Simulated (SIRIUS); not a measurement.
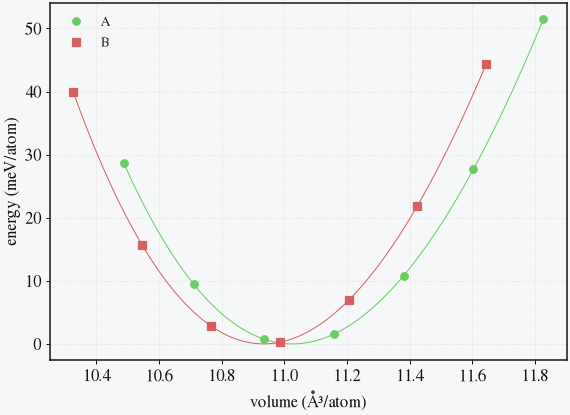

The figure compares two calculations of the energy against volume, each curve from its own zero. The first is for TaC, space group Fm-3m (No. 225).

The cell holds 2 atoms.

Method: plane-wave DFT, no spin polarisation; energies at scaled volumes of the given cell, shape and fractions fixed, counted from the fit's minimum, third-order Birch-Murnaghan fit (SIRIUS 7.12.0). Level: PBEsol.

k mesh 10×10×10; occupations Fermi–Dirac; smearing width 0.05 eV; potentials dojo sr pbesol 0.4.1 standard; wave cutoff 1127 eV; density cutoff 4507 eV.

In the second, Ta is replaced by Nb on all its sites, which gives NbC in the same structure.

### Which of A and B is the second calculation, and what did the change do?

A. The equilibrium volume rises from 10.93 to 11.03 Å³/atom (+0.9 %) and the bulk modulus falls from 343 to 320 GPa (−6.7 %).

V0 and the bulk modulus come from third-order Birch–Murnaghan fits.

Time and hardware: of two timed runs behind this (PBEsol equation of state; inputs of 2 atoms), the shorter took 2.1 min of wall time and the longer 2.4 min, on one thread of AMD EPYC 9R45 (Zen 5) or Intel Xeon 6975P-C (Granite Rapids). The hosts were shared, so the times are rough.
